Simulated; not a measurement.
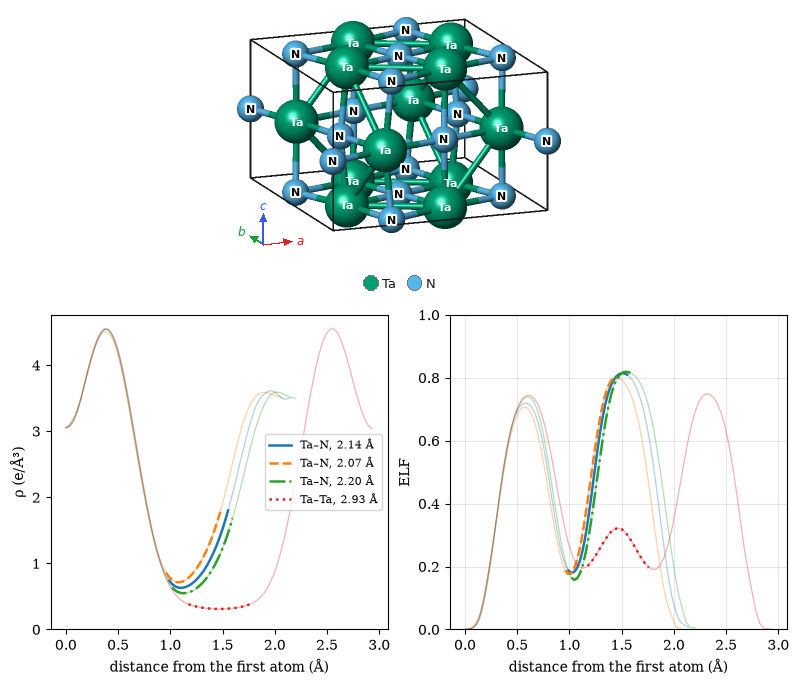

Ta$_{4}$N$_{5}$. Valence charge density (pseudo) and electron localisation function along straight lines between neighbouring atoms. Thin, pale parts lie inside the atomic spheres. The structure is drawn too.

Space group I4/m; a structure from a database of computed crystals, not necessarily the ambient phase; computed without spin polarisation.

Theory: DFT r2SCAN, scalar-relativistic, plane waves, PAW.

The density is the valence pseudo-density of a PAW calculation; it isn't the true density close to the nuclei.

What can be read from the curves?

Answer. Ta–N (2.14 Å): the density is about 0.64 e/Å³ at the midpoint; the ELF peaks at about 0.80 in the valence shell of N, 0.6 Å from its nucleus, and is about 0.20 at the midpoint: no shared electron pair shows on this line.
Ta–N (2.07 Å): ρ is about 0.73 e/Å³ halfway; the ELF peaks at about 0.80 in the valence shell of N, 0.6 Å from its nucleus, and is about 0.20 at the midpoint (no localised pair shows between them).
Ta–N (2.20 Å): ρ is about 0.55 e/Å³ halfway; the ELF peaks at about 0.80 in the valence shell of N, 0.7 Å from its nucleus, and is about 0.20 at the midpoint: no shared electron pair shows on this line.
Ta–Ta (2.93 Å): ρ at the midpoint is about 0.31 e/Å³; the ELF is about 0.30 at the midpoint.

A run of the r2SCAN cell relaxation behind this (9 atoms in its input) took 8.6 min (wall time) on 2 threads of Intel Xeon at 2.5 GHz (Skylake/Cascade Lake), with a peak memory of 1.1 GiB. Launch command: `dft run input.yaml --threads 2 --pin off --max-ram 5120MiB --backend cpu --events-out ev --progress --plain --runs-dir out`. The host was shared with other jobs. The program was a development build.
